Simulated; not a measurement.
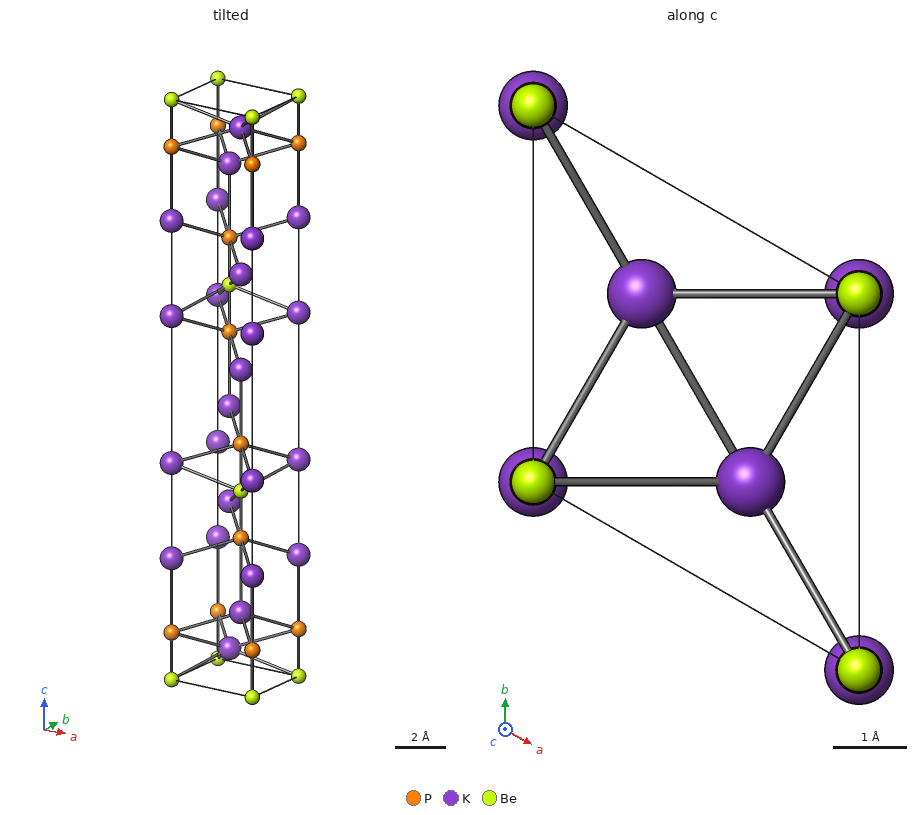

A ball-and-stick rendering, viewed slightly off an axis and along the c axis. The box is the conventional unit cell; atoms on or close to its faces, edges and corners are drawn wherever they repeat.

Cell constants: a = 5.23 Å, b = 5.23 Å, c = 23.97 Å, α = 90.00°, β = 90.00°, γ = 120.00°.

Q: What ratio of elements does the structure have?

A: K4BeP2. The cell holds 12 K, 3 Be, 6 P, counting shared atoms by their share.

Q: To which lattice type does it belong?

A: Rhombohedral (trigonal R) lattice; the crystal system is trigonal.

Q: Describe the connectivity.

A: With all bonds counted the structure is a three-dimensional framework. Leaving out the bonds to K, what remains is separate BeP2 groups.

The model was built from a structure as deposited in the Crystallography Open Database, scaled to 99.3 % of the listed volume. Cell shown after relaxation with the program, DFT, PAW plane waves, PBE.

At this level of theory the cell isn't at rest (compressed, at 5 GPa), so its distances can differ from those at equilibrium, the more so the softer the solid.

Cost: the run behind this (7 atoms in its input) took 4.9 min of wall time on 2 threads (processor not recorded). Launch command: `dft run input.yaml --threads 2 --pin off --max-ram 2560MiB --backend cpu --events-out ev --progress --plain --runs-dir out`. The program was a development build.
